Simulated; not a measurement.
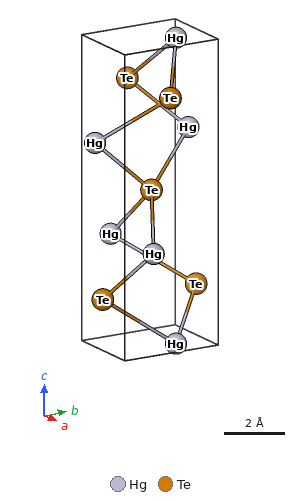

Phonons of crystalline HgTe, at the zone centre. The picture is a ball-and-stick view of the cell of the calculation, seen slightly off an axis.

Computed with DFT r2SCAN, scalar-relativistic, plane waves, PAW. Settings: plane-wave cutoff 500 eV; k-point mesh 6 × 6 × 4; occupations gaussian; smearing width 0.05 eV; no spin polarisation.

Frequencies are those without the non-analytic (LO–TO) term.

Question: Which optical modes does it have, at what frequencies, and is it stable there?

Answer: The calculation's cell holds 6 atoms, so there are 15 optical modes, in 10 levels. The optical modes span 3A₂ + 2A₁ + 5E. No level is unstable.

```csv
level,symmetry,frequency (cm⁻¹),activity
1,A₂,21,infrared-active
2,A₁,31,Raman-active
3,E,32,infrared- and Raman-active
4,E,52,infrared- and Raman-active
5,A₂,54,infrared-active
6,E,60,infrared- and Raman-active
7,A₁,111,Raman-active
8,E,123,infrared- and Raman-active
9,E,171,infrared- and Raman-active
10,A₂,176,infrared-active
```

The displacement patterns (one member of each degenerate set), 6 of the levels:

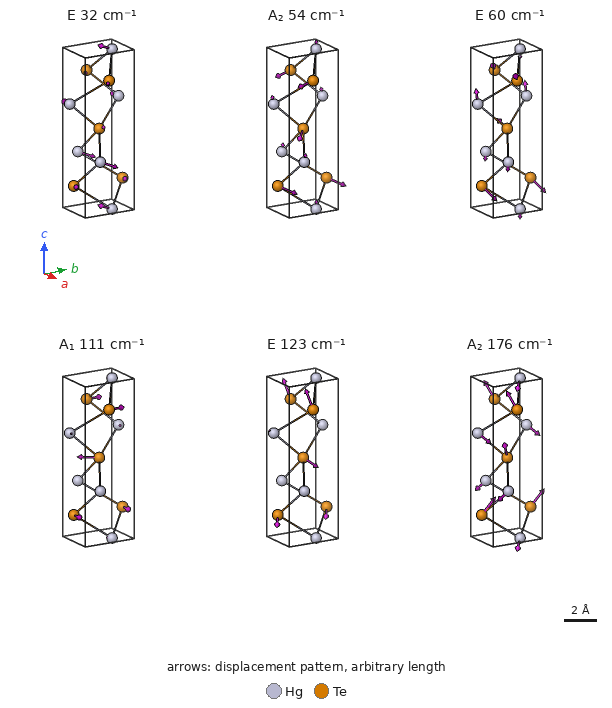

Run time: the r2SCAN phonon run behind this took 9.2 min of wall time on 2 threads of Arm Neoverse V1, with a peak memory of 1.8 GiB. Launch command: `dft run input.yaml --threads 2 --pin off --max-ram 5120MiB --backend cpu --events-out ev --progress --plain --runs-dir out`. The host was shared, and the program was a development build.
